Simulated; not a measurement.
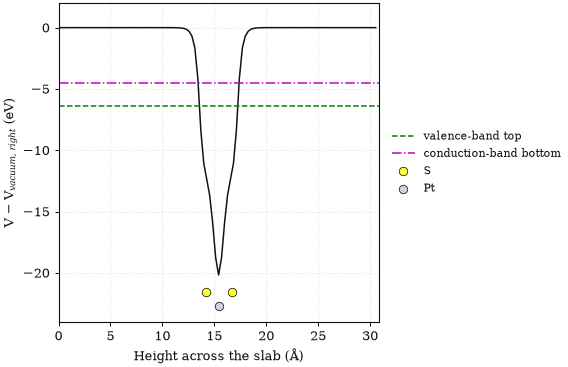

Write a caption with the findings.

Plane-averaged electrostatic potential energy of an electron across the slab; circles at the bottom mark the heights of the atoms (positions after relaxation). System: PtS₂ (slab), 3 atoms in the cell. Computed with an electronic-structure code: DFT PBE+D3(BJ), scalar-relativistic, plane waves, PAW, no spin polarisation, 9×9×1 k mesh, Gaussian smearing of 0.02 eV.

From the vacuum level at the right face the ionisation potential is 6.38 eV and the electron affinity 4.54 eV; the left face gives the same. The slab's gap, their difference before rounding, is 1.84 eV. The two vacuum levels agree, so the slab has no net dipole along its normal. The outermost atoms are 2.5 Å apart, which leaves 28.3 Å of vacuum in a cell 30.8 Å high.

Spin-orbit coupling is left out, which matters for Pt.

Time and hardware: the PBE+D3(BJ) cell relaxation behind this (3 atoms in its input) took 30 s on one thread (processor not recorded). The program was a development build.
